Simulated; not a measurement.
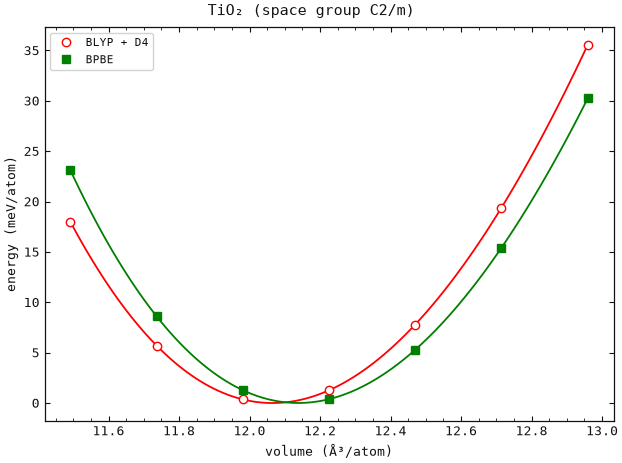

The plot gives the computed energy against volume, with one curve for each functional, for TiO₂ (space group C2/m).

How it was computed, with an electronic-structure code: plane-wave DFT, no spin polarisation; energies at scaled volumes of the given cell, shape and fractions fixed, counted from the fit's minimum, third-order Birch-Murnaghan fit. All runs: no spin polarisation.

- k mesh: 8×8×4
- occupations: Fermi–Dirac
- smearing width: 0.05 eV
- potentials: built-in PAW
- wave cutoff: 420 eV
- density cutoff: 1680 eV

Order the curves by fitted equilibrium volume, smallest first.

Answer. BLYP + D4 12.065, BPBE 12.138 Å³/atom.

Note: the functional was run on potentials made for another functional; the atomic fractions, and in a volume scan the shape, are frozen while scaling, which makes layered, chain and framework solids too stiff.

Timing: 16 timed runs behind this (inputs of 12 atoms) took 25 s to 3.7 min of wall time each (median 29 s), on 2 threads of Arm Neoverse V1. The hosts were shared, and the program was a development build.
